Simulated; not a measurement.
**A series of single points on KNbO3**

System: KNbO3 (P4mm, 5 atoms in the cell).
Method: Kohn-Sham DFT of a periodic cell, PBE, all-electron LAPW, scalar-relativistic, no spin polarisation.

The 7 runs differ only in the geometry, by an even scaling of the cell at fixed fractional positions. The structure derives from an entry of the Crystallography Open Database.

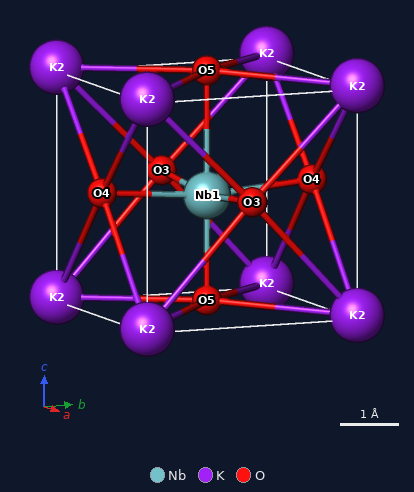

Figure 1. The structure of run 4 (ball-and-stick view of the cell of the calculation, seen slightly off an axis; atoms are numbered from 1 in the order of the input).

## Input of run 4
```yaml
crystal:
  lattice:
    - [3.996, 0.0, 0.0]
    - [0.0, 3.996, 0.0]
    - [0.0, 0.0, 4.063]
  atoms:
    - { symbol: Nb, position: [0.5, 0.5, 0.5] }
    - { symbol: K, position: [0.0, 0.0, 0.018] }
    - { symbol: O, position: [0.0, 0.5, 0.54] }
    - { symbol: O, position: [0.5, 0.0, 0.54] }
    - { symbol: O, position: [0.5, 0.5, 0.044] }
kpoints:
  mp_grid: { grid: [7, 7, 7] }
scf:
  occupations: { method: fermi_dirac, width: 0.05 }
hamiltonian:
  xc: pbe
  pseudopotentials: { kind: all_electron, lapw: { basis_error: 0.001 } }
output:
  forces: true
  stress: true
  eigenvalues: true
```

Command:
```bash
dft run input.yaml --threads 4 --pin off --max-ram 12288MiB --backend cpu --events-out ev --progress --plain --runs-dir out
```

Run 2 differs from it as follows:
```diff
-    - [3.996, 0.0, 0.0]
-    - [0.0, 3.996, 0.0]
-    - [0.0, 0.0, 4.063]
+    - [3.9419933796, 0.0, 0.0]
+    - [0.0, 3.9419933796, 0.0]
+    - [0.0, 0.0, 4.0080878632]
```

## Results, with one run withheld

```tsv
run	volume per atom (Å³)	free energy per atom, from the lowest run given (meV)	pressure (GPa)	gap on the mesh (eV)
1	12.197	48.66	16.41	1.81
2	12.457	?	?	?
3	12.716	10.93	7.22	1.72
4	12.976	2.47	3.31	1.67
5	13.235	0.00	−0.20	1.63
6	13.495	2.92	−3.35	1.59
7	13.754	10.67	−6.18	1.54
```

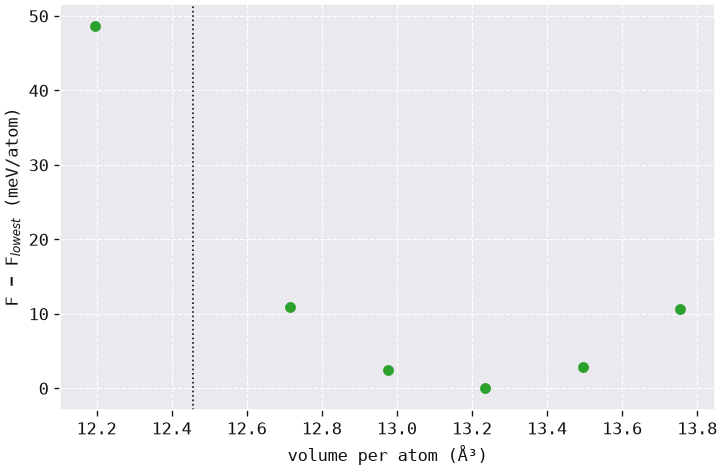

Figure 2. Free energy per atom of the runs given; the dotted line marks run 2.

Estimate the energy of run 2 from the others.

A cubic polynomial in V^(−2/3) (the Birch–Murnaghan form), fitted to the 6 runs given, misses them by at most 0.01 meV per atom. With x = V^(−2/3) − 0.18045 Å⁻², it reads F = 1.2393 + 1573.6 x + 4.9703e+05 x² + 6.2805e+05 x³ (meV per atom). At run 2 it gives 26.04 meV per atom, and the run itself gives 26.08. The slope of the fit gives a pressure −dF/dV of 11.55 GPa there, and the run prints 11.56 GPa. The fit has its minimum at 13.220 Å³ per atom, where V d²F/dV² gives 170 GPa. Cell shape and fractional positions are held, so this is the stiffness under even scaling; the relaxed bulk modulus wasn't computed. The gap on the mesh goes, without turning, from 1.81 eV in run 1 to 1.54 eV in run 7; run 2 has 1.76 eV. These are gaps of this functional on this mesh, which can miss the band edges; they aren't the measured gap.

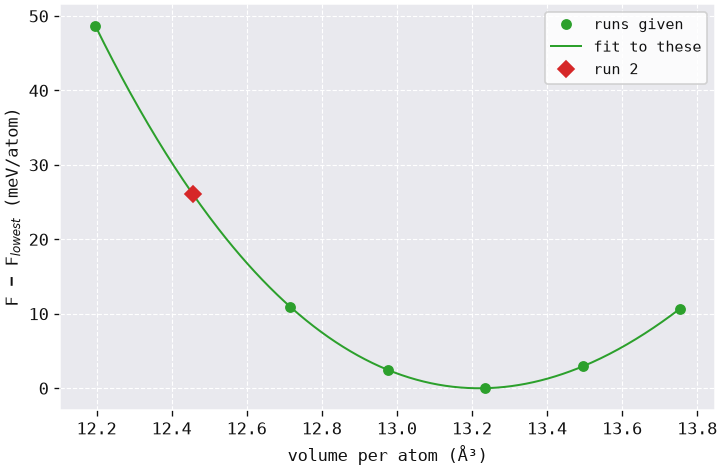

Figure 3. The fit and the withheld run.

## Output, shortened to warnings, some set-up lines, iterations and results (run 2)
```
Basis set: ecut = 469.16971783644414 eV, 1391 PW (Γ), exchange–correlation at level 2
Symmetry: 8 space group operations
k-points: 40 of 343 (time reversal used)
Initial density: superposition of atomic densities (chi_scale 0.1, normalization cell, long waves kept (reshape's long-wave potential 0.00 eV rms))
[...]
SCF iter   1: F=—  HF=-126489.453640 eV  |F-HF|=—  |Δ(HF+E_count)|=         —  Δρ=1.70e-1  dr2=2.20e1  ethr=3.06e-2  ⟨swp⟩=2.1  Hψ=11437  notcnv=0
SCF iter   2: F=—  HF=-126481.472245 eV  |F-HF|=—  |Δ(HF+E_count)|=    7.98e0  Δρ=4.19e-2  dr2=5.61e-1  ethr=7.76e-4  ⟨swp⟩=2.2  Hψ=9039  notcnv=0
SCF iter   3: F=—  HF=-126480.687225 eV  |F-HF|=—  |Δ(HF+E_count)|=   7.85e-1  Δρ=3.42e-2  dr2=9.37e-1  ethr=7.76e-4  ⟨swp⟩=3.0  Hψ=5911  notcnv=0
SCF iter   4: F=—  HF=-126480.794341 eV  |F-HF|=—  |Δ(HF+E_count)|=         —  Δρ=3.03e-2  dr2=8.55e-1  ethr=7.76e-4  ⟨swp⟩=3.1  Hψ=5820  notcnv=0
SCF iter   5: F=—  HF=-126480.618473 eV  |F-HF|=—  |Δ(HF+E_count)|=   1.76e-1  Δρ=1.73e-2  dr2=2.73e-1  ethr=7.76e-4  ⟨swp⟩=2.0  Hψ=4882  notcnv=0
SCF iter   6: F=—  HF=-126480.547068 eV  |F-HF|=—  |Δ(HF+E_count)|=   7.14e-2  Δρ=4.72e-3  dr2=1.66e-2  ethr=3.80e-4  ⟨swp⟩=2.1  Hψ=5222  notcnv=0
SCF iter   7: F=—  HF=-126480.539486 eV  |F-HF|=—  |Δ(HF+E_count)|=   7.58e-3  Δρ=5.81e-4  dr2=3.18e-4  ethr=2.31e-5  ⟨swp⟩=3.0  Hψ=5168  notcnv=0
SCF iter   8: F=—  HF=-126480.539612 eV  |F-HF|=—  |Δ(HF+E_count)|=   1.26e-4  Δρ=5.04e-4  dr2=2.40e-4  ethr=4.41e-7  ⟨swp⟩=3.0  Hψ=5292  notcnv=0
SCF iter   9: F=—  HF=-126480.539561 eV  |F-HF|=—  |Δ(HF+E_count)|=   5.16e-5  Δρ=9.04e-5  dr2=8.18e-6  ethr=3.34e-7  ⟨swp⟩=2.0  Hψ=5000  notcnv=0
SCF iter  10: F=—  HF=-126480.539560 eV  |F-HF|=—  |Δ(HF+E_count)|=   3.17e-7  Δρ=1.19e-5  dr2=1.31e-7  ethr=1.14e-8  ⟨swp⟩=2.9  Hψ=5071  notcnv=0
SCF iter  11: F=-126480.539560 eV  HF=-126480.539560 eV  |F-HF|=5.92e-9  |Δ(HF+E_count)|=   5.23e-8  Δρ=3.26e-6  dr2=6.12e-9  ethr=1.82e-10  ⟨swp⟩=3.0  Hψ=5350  notcnv=0
SCF 1 converged in 11 iterations: F = -126480.539560 eV  dr2 = 6.12e-9
the search or the solves at the SCF's close seem to have found levels that the self-consistency loop had missed (the run counts 1). By its estimate they hold under 1e-12 electrons; where the run keeps them, the occupations were computed again with them
SCF converged after 11 iterations
Free energy (F): -126480.539560 eV
Harris-Foulkes:  -126480.539560 eV  (|F-HF|=5.92e-9)
Internal energy: -126480.539560 eV  (E = F + TS)
E sigma→0 (E₀):  -126480.539560 eV
Fermi energy:    10.588158 eV
--- Per-component energies (eV) ---
  E_band       = -10061.285183
  E_kinetic    = 130191.978925
  E_xc         = -4851.062210
  E_electrostatic = -251821.456275  (all electrons and nuclei)
  E_smearing   = -0.000000  (= −TS)
  E_closure    = 0.000000  (closes the sum)
  E_atoms      = -126441.850453  (free atoms, spherical and without spin; not in F)
  Σ components = -126480.539560   (vs F -126480.539560, Δ=0.00e0)
  Basis errors (estimates in eV, not in F): energy 4.8e-4 per atom: plane waves 4.4e-4 (2.6e-4 summed), levels above the bands 4.3e-85, relativity 1.3e-7, radial functions 4.4e-5, core shells 1.0e-10; eigenvalues (radial functions only) 1.2e-5; not estimated: angular momenta, meshes, grids; target …
--- Forces (eV/Å), atoms counted from 1 ---
  atom   1  Nb     0.00000000     0.00000000     0.57993353
  atom   2  K      0.00000000     0.00000000    -0.00828748
  atom   3  O     -0.00000000    -0.00000000     0.08241790
  atom   4  O      0.00000000     0.00000000     0.08241790
  atom   5  O     -0.00000000    -0.00000000    -0.73652495
  max |Σ_I F_I| component: 4.31e-5 eV/Å
--- Stress (GPa, compression-positive) ---
       10.566923       0.000000       0.000000
        0.000000      10.566923       0.000000
        0.000000       0.000000      13.558775
  P = ⅓ Tr σ = 11.5642 GPa (115.642 kbar)
```

Cost: 7 timed runs behind this (PBE single point; inputs of 5 atoms) took 22 to 29 s of wall time each (median 25 s), on 4 threads of Intel Xeon Platinum 8375C (Ice Lake). The hosts were shared, and the program was a development build.
